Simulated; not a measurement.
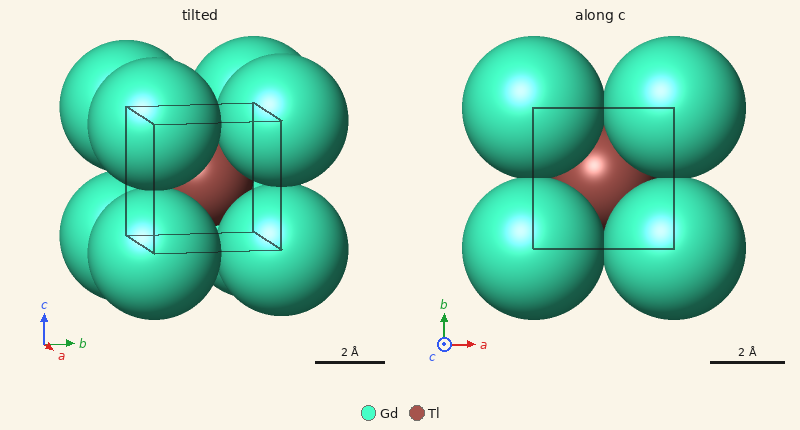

The figure gives a space-filling picture of the atoms, viewed slightly off an axis and along the c axis. Thin lines show the conventional unit cell, with boundary atoms drawn in all their periodic places.

Describe the crystal.

Chemical formula GdTl. Space group Pm-3m (No. 221), lattice primitive cubic. Its structure type: caesium chloride (CsCl, B2) type. Counting shared atoms by their share gives 1 Gd, 1 Tl, or 2 atoms. Gd bonds to eight Tl in a cubic arrangement at about 3.3 Å. Tl sits among eight Gd in a cubic arrangement at about 3.3 Å.

The cell started as a structure listed in the Materials Project. Earlier steps of the study may have refined or changed the cell and positions. It went into a calculation with the program.

The run behind this (4 atoms in its input) took 14 s on 2 threads of Arm Neoverse N1, with a peak memory of 0.53 GiB. The host was shared with other jobs. The program was a development build.
